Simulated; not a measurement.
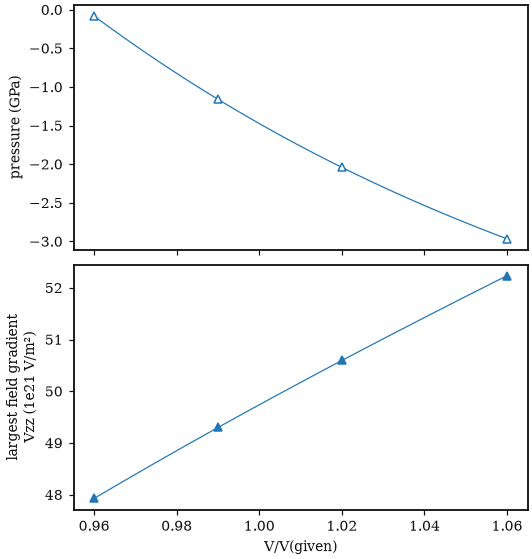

**Figure.** Pressure and largest field gradient Vzz against V/V(given) for HgI, space group I4/mmm (No. 139).

V(given) is 35.13 Å³/atom.

The pressure falls from −0.083 GPa at V/V(given) 0.96 to −2.967 GPa at 1.06. The largest field gradient Vzz rises from 47.927 1e21 V/m² at V/V(given) 0.96 to 52.235 1e21 V/m² at 1.06.

Calculation: periodic Kohn-Sham DFT of a crystal at fixed atoms, scaled to the stated factor times the given cell; pressure positive in compression. Level: LDA, no spin-orbit coupling.

```json
{"setting": "method", "value": "all-electron PAW"}
{"setting": "relativity", "value": "scalar"}
{"setting": "k mesh", "value": "8×8×8"}
{"setting": "occupations", "value": "Fermi–Dirac"}
{"setting": "smearing width", "value": "0.02 eV"}
{"setting": "nucleus", "value": "Gaussian"}
```

Cell as given: a = 6.768 Å, b = 6.768 Å, c = 6.768 Å, α = 137.37°, β = 137.37°, γ = 61.87°; 4 atoms.

Note: field gradient without spin-orbit coupling on heavy atoms; no spin-orbit coupling on heavy atoms; the volumes run don't bracket the minimum of the energy, so any equilibrium value is extrapolated; shape and atomic fractions are frozen while scaling, which makes layered, chain and framework solids too stiff.

Cost: 4 timed runs behind this (inputs of 4 atoms) took 26 to 27 s of wall time each, on one thread of Arm Neoverse V1. Launch command: `dft run input.yaml --threads 1 --pin off --max-ram 4096MiB --backend cpu --events-out ev --progress --plain --runs-dir out`. The hosts were shared with other jobs. The program was a development build.
